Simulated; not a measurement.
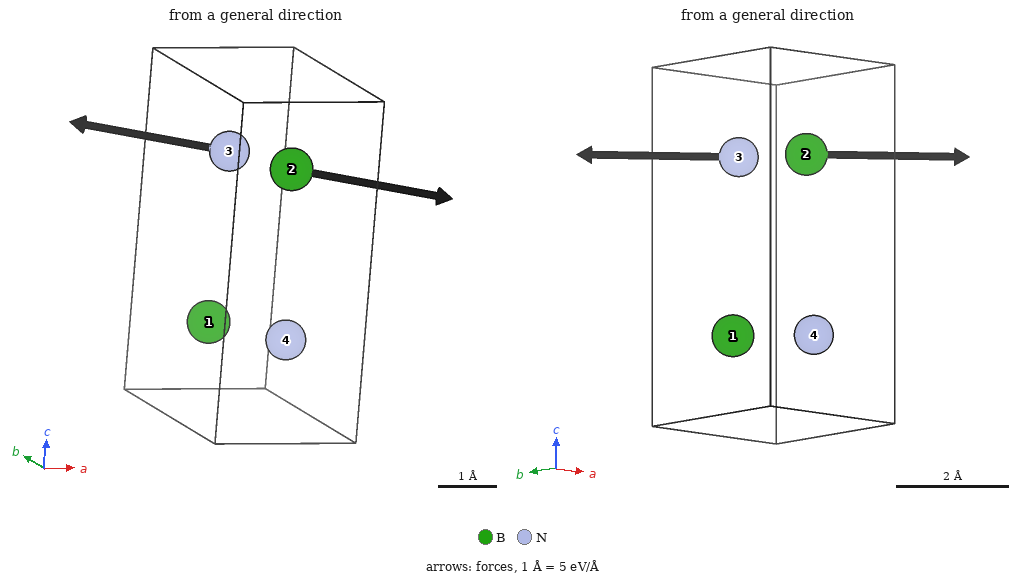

Figure: spheres-only view from two general directions. The simulation cell is drawn as a box. The arrows are the computed forces on the atoms.

System: BN. Calculation details: unnamed code, DFT r2SCAN, scalar-relativistic, plane waves, PAW; plane waves up to 500 eV, a 12×12×4 mesh of k-points, Gaussian smearing of 0.05 eV, no spin polarisation.

Question: Is the structure at rest?

Answer: No. The atoms still feel forces of up to about 13 eV/Å, far above a usual threshold of 0.01 to 0.03 eV/Å.

Question: Identify the atom with the maximum force.

Answer: B2 and N3, about 13 eV/Å.

Starting structure: a structure as deposited in the Crystallography Open Database. The cell was then strained or its atoms displaced on purpose. It went into a calculation with the program.

Timing: the r2SCAN single point behind this (4 atoms in its input) took 6.1 s of wall time on 2 threads of virtual AMD Turin (Zen 5), with a peak memory of 0.54 GiB. The host was shared, and the program was a development build.
